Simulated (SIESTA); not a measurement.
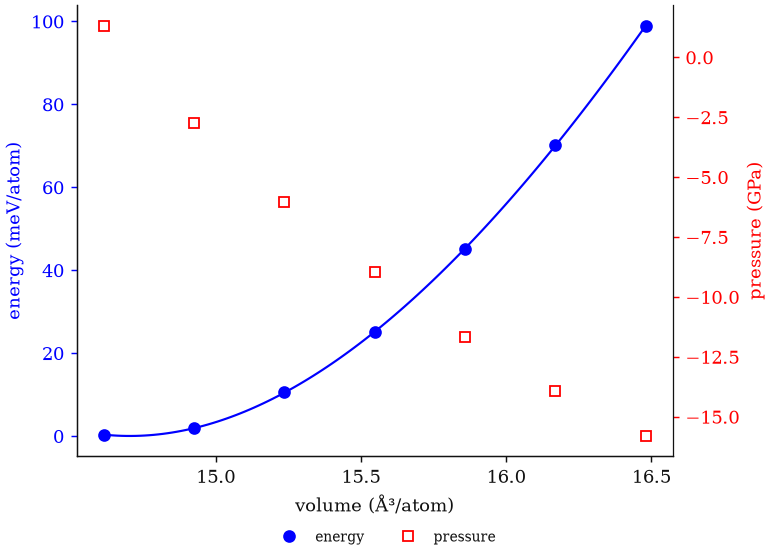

Plotted: energy and pressure against volume for Pd, space group Im-3m (No. 229).

Cell as given: a = 2.723 Å, b = 2.723 Å, c = 2.723 Å, α = 109.47°, β = 109.47°, γ = 109.47°; 1 atom.

Calculation (SIESTA 5.4.2): DFT in numerical atomic orbitals with pseudopotentials, no spin polarisation; energies at scaled volumes of the given cell, shape and fractions fixed, counted from the fit's minimum, third-order Birch-Murnaghan fit. Level: PBEsol.

k mesh 12×12×12; occupations Fermi–Dirac; smearing width 0.05 eV; potentials PseudoDojo 0.4 standard, converted to PSML, two zetas on semicore shells; program settings basis DZP, mesh cutoff 800 Ry.

What equilibrium volume and bulk modulus follow from the curve?

Answer. A third-order Birch–Murnaghan fit gives V0 = 14.70 Å³/atom, B0 = 187 GPa and B′ = 5.2.

How does the pressure vary with volume?

Answer. It falls from 1.32 GPa at volume 14.61 Å³/atom to −15.80 GPa at 16.48 Å³/atom, and changes sign near 14.72 Å³/atom.

Note: mulliken charges mean little with such far-reaching orbitals.

Timing: the PBEsol equation of state behind this needed 3.6 min (wall time) on one thread of Arm Neoverse V2. The host was shared with other jobs, which can slow a run.
